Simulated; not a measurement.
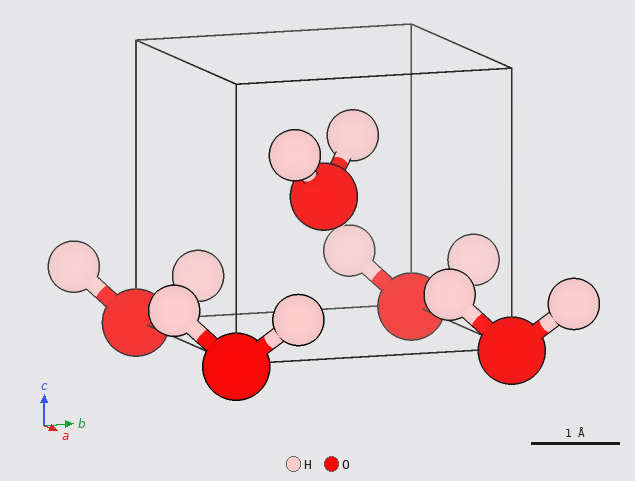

Drawn in the ball-and-stick manner and seen slightly off an axis. The wireframe shows the conventional unit cell. Finite groups of bonded atoms are drawn whole.

Cell: a = 3.35 Å, b = 3.35 Å, c = 3.24 Å, α = 90.00°, β = 90.00°, γ = 90.00°.

Bonds shown: H–O up to 1.27 Å (cut-off distances).

**What is the formula unit?**

H2O. The cell holds 4 H, 2 O, counting shared atoms by their share.

**Determine the space group.**

P4_2nm (No. 102), with H on 4c and O on 2a.

**Which atoms are bonded to H?**

One O at about 1.0 Å.

**What are the neighbours of O?**

Two H in a bent arrangement at about 1.0 Å.

**Is the bonded network molecular, chain-like, layered or three-dimensional?**

The bonds build separate H2O groups.

Provenance: a structure listed in the Materials Project. Earlier steps of the study may have refined or changed the cell and positions. An electronic-structure calculation with the program was run on it.

The PBE+D3(BJ) single point behind this (18 atoms in its input) took 0.78 s on 4 threads (processor not recorded). The command was `dft run input.yaml --threads 4 --pin off --max-ram 5120MiB --backend cpu --events-out ev --progress --plain --runs-dir out`. The program was a development build.
